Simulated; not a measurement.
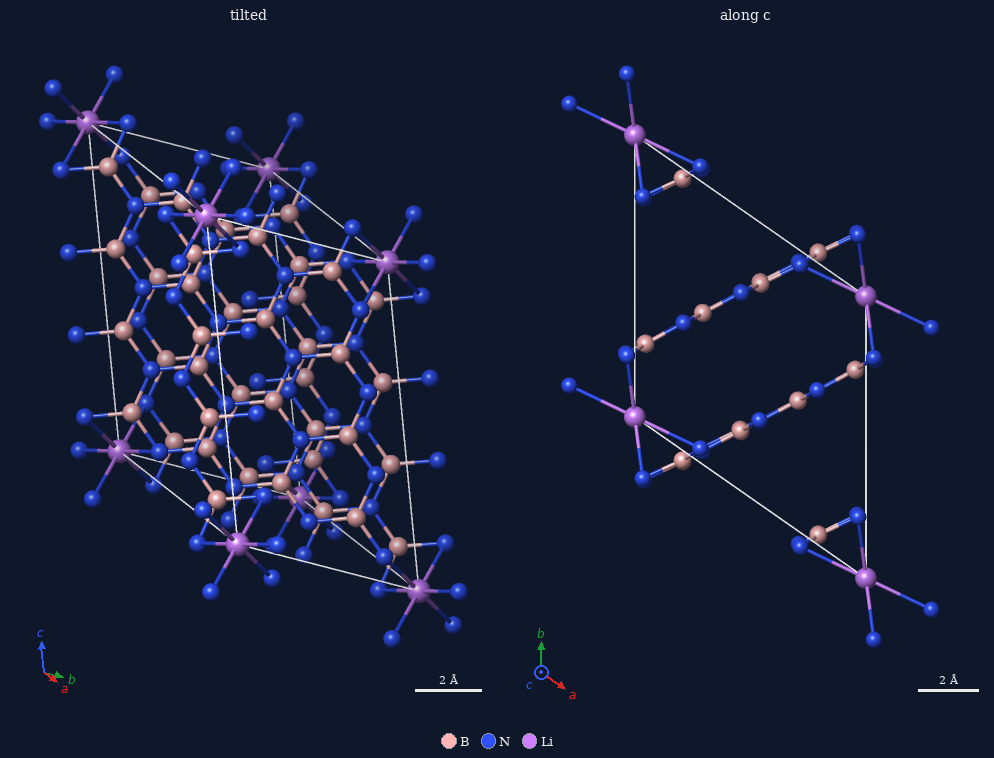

An orthographic ball-and-stick view of the structure, slightly off an axis and along the c axis. Atoms at the boundary of the simulation cell (the box) are drawn once for each face, edge or corner they touch. Some neighbours outside the box are added.

Characterise what is shown.

- Chemical formula LiB₃₂N₃₂.
- Its lattice is base-centred monoclinic, its space group C2/m (No. 12).
- With Z = 1, the cell contains 1 Li, 32 B, 32 N.
- Each B atom is coordinated by three N in a trigonal planar arrangement at about 1.4 Å. Li bonds to six N at about 2.4 Å.
- Counting atoms within bonding range gives coordination numbers of N 3 to 4 (mean 3.2).
- The contacts within bonding distance build LiB32N32 layers parallel to (1-10).

Starting structure: a structure listed in the Materials Project, repeated into a supercell with a point defect put in. The atoms were relaxed in a fixed cell with DFT PBE, scalar-relativistic, plane waves, PAW.

The PBE relaxation behind this (65 atoms in its input) took 18 s of wall time on 4 threads of Arm Neoverse V2, with a peak memory of 0.84 GiB. The host was shared, so the time is rough. The program was a development build.
